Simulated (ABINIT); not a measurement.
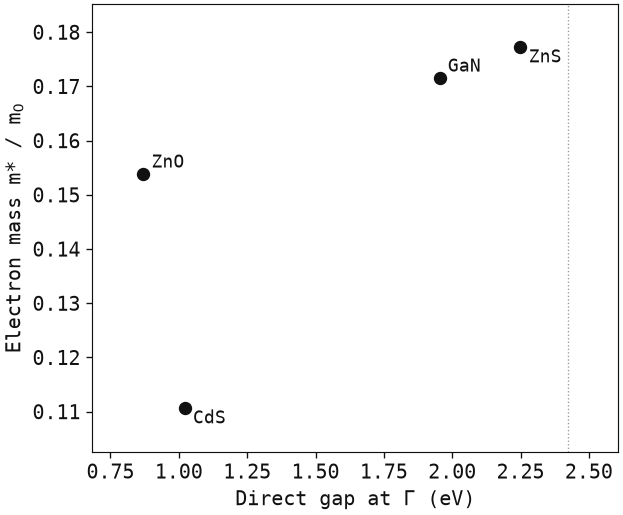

Electron mass at the conduction-band bottom at Γ (harmonic mean of the principal masses, from density-functional perturbation theory in ABINIT) against the direct gap on the same cell, functional and potentials, for wurtzite compounds. No spin polarisation, no spin-orbit coupling; potentials: PseudoDojo NC SR LDA v0.4.1 standard, PseudoDojo NC SR PBE v0.4.1 standard, PseudoDojo NC SR PBE v0.5 stringent and PseudoDojo NC SR PBEsol v0.4.1 standard.

```
compound  functional  a (Å)  gap at Γ (eV)  m*/m0
     ZnO         PBE  3.249          0.869  0.154
     CdS         LDA  4.077          1.021  0.111
     GaN         PBE  3.189          1.954  0.172
     ZnS         PBE  3.811          2.249  0.177
```

> MgTe (PBEsol, a = 4.520 Å) has a gap of 2.422 eV (dotted line). Estimate its electron mass.

The two-band k·p rule m0/m* = 1 + Ep/Eg turns each pair into an energy Ep: ZnO 4.8, CdS 8.2, GaN 9.4 and ZnS 10.4 eV, with a median of 8.8 eV. Ep varies from compound to compound, so the gap fixes the mass only roughly. With the median, m*/m0 = 1/(1 + 8.8/2.422) = 0.215. The run gives 0.167 (Ep = 12.1 eV), so the estimate is 29 % high.

This Ep is only what the two-band rule gives at this level of theory; tabulated Kane energies are larger. An understated gap makes such a mass too light. ZnO and GaN: the cell was built from a pattern and not relaxed, so its bond lengths can be off. The usual form of ZnS is zincblende, though both occur. MgTe: spin-orbit coupling is left out, which matters for Te.

Timing: 10 timed runs behind this (inputs of 4 atoms) took 1.8 to 14 min of wall time each (median 2.5 min), on one thread of various AMD EPYC, Arm Neoverse and Intel Xeon processors. For example: PBEsol single point, 1.8 min; LDA single point, 2.4 min; PBE single point (3 runs), 2 to 3.6 min each. Launch command: `abinit run.abi > log 2>&1`. The times give a sense of scale, and aren't a controlled comparison. The hosts were shared, so the times are rough.
